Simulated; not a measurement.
SiO2

The calculation's input:

```
crystal:
  lattice:
    - [4.2358788266, 0.0, 0.0]
    - [0.0, 4.2358788266, 0.0]
    - [0.0, 0.0, 2.6897743046]
  atoms:
    - { symbol: Si, position: [0.5, 0.5, 0.494646391] }
    - { symbol: Si, position: [0.0, 0.0, 0.005353609] }
    - { symbol: O, position: [0.6557534092, 0.7302721762, -0.002329215] }
    - { symbol: O, position: [0.1557534092, 0.7697278238, 0.502329215] }
    - { symbol: O, position: [0.3442465908, 0.2697278238, -0.002329215] }
    - { symbol: O, position: [0.8442465908, 0.2302721762, 0.502329215] }
basis:
  ecutwfc: 520.0
kpoints:
  mp_grid: { grid: [6, 6, 8] }
hamiltonian:
  xc: pbe
  pseudopotentials: { kind: paw, paw: { folder: soft_1 } }
scf:
  occupations: { method: gaussian, width: 0.05 }
output:
  forces: true
  stress: true
  eigenvalues: true
  write_density: true
  write_potential: true
  elf: true
  volumetric_format: npy
```

Launched as:

```sh
dft run input.yaml --threads 2 --pin off --max-ram 4096MiB --backend cpu --events-out ev --progress --plain --runs-dir out
```

Below, planes, directions and counts refer to the conventional cell (a = 4.24 Å, b = 4.24 Å, c = 2.69 Å, α = 90.00°, β = 90.00°, γ = 90.00°).

Space group P2₁2₁2; a point of a scan over the structure, not its minimum; a structure from a database of computed crystals, not necessarily the ambient phase; not relaxed (largest force 0.9 eV/Å); computed pressure about −3 GPa in this cell; PAW files of the earlier set (soft_1).

Theory: DFT PBE, scalar-relativistic, plane waves, PAW.

**Predict the valence pseudo-density and electron localisation function between the atoms.**

Si–O (1.85 Å): the density is about 0.77 e/Å³ at the midpoint; the ELF peaks at about 0.85 between the atoms.

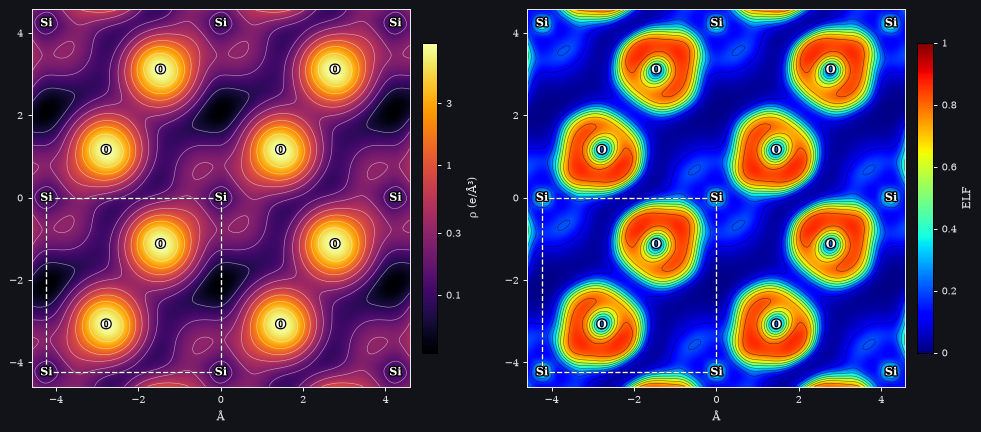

Computed valence pseudo-density and electron localisation function on the (001) plane of the conventional cell, in this order. 

Core electrons are frozen (PAW), and the valence fields are smoothed inside the atomic spheres.

Time and hardware: the PBE single point behind this (6 atoms in its input) needed 6.9 s (wall time) on 2 threads of AMD EPYC 7R43 (Zen 3), with a peak memory of 0.45 GiB. The host was shared, so the time is rough. The program was a development build.
